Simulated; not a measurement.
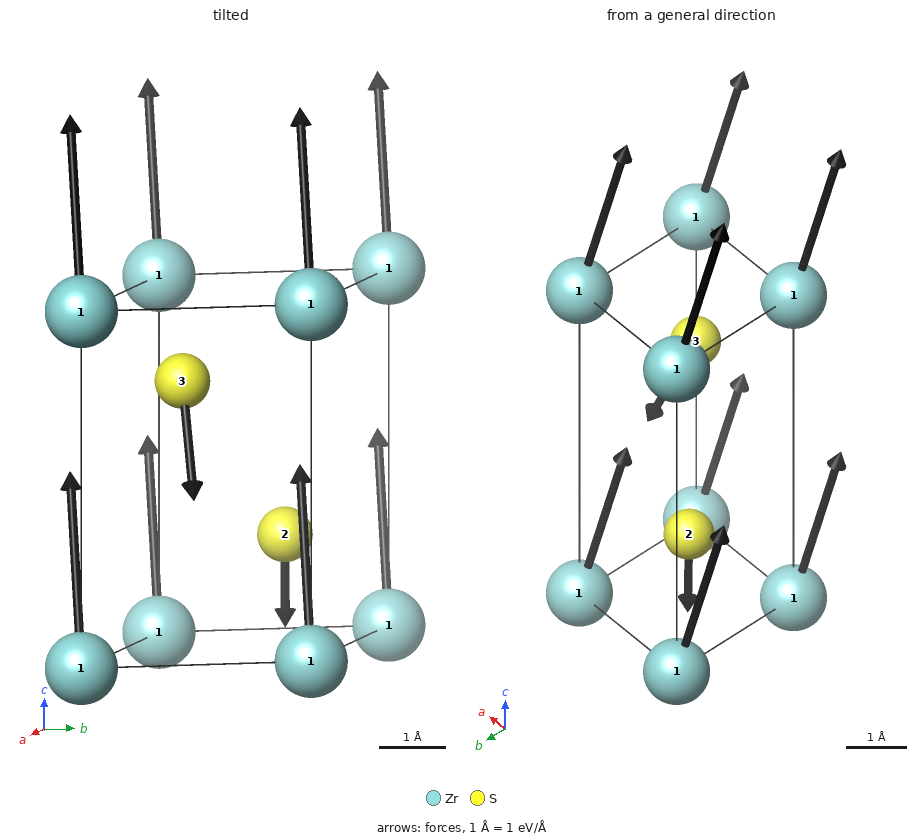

Spheres-only drawing of the structure, looking slightly off an axis and from a general direction. The box is the simulation cell; atoms on or close to its faces, edges and corners are drawn wherever they repeat. The arrows are the computed forces on the atoms.

System: ZrS2. The numbers come from DFT PBEsol+D3(BJ), scalar-relativistic, plane waves, PAW, using E_cut = 420 eV, k-points on a 12×12×6 grid, Gaussian smearing of 0.03 eV, no spin polarisation.

Q: Is the structure at a minimum of the energy?

A: No. The atoms still feel forces of up to about 2.5 eV/Å, far above a usual threshold of 0.01 to 0.03 eV/Å.

Q: Which atom is pushed hardest?

A: Zr1, about 2.5 eV/Å.

Q: What is the mean force per element?

A: Mean magnitudes: about Zr 2.5 eV/Å, S 1.3 eV/Å.

The model was built from a structure as deposited in the Crystallography Open Database. The cell was then strained or its atoms displaced on purpose. It was run through an electronic-structure code as a DFT input.

The PBEsol+D3(BJ) single point behind this (3 atoms in its input) took 34 s of wall time on one thread of Arm Neoverse V1, with a peak memory of 0.52 GiB. The host was shared, and the program was a development build.
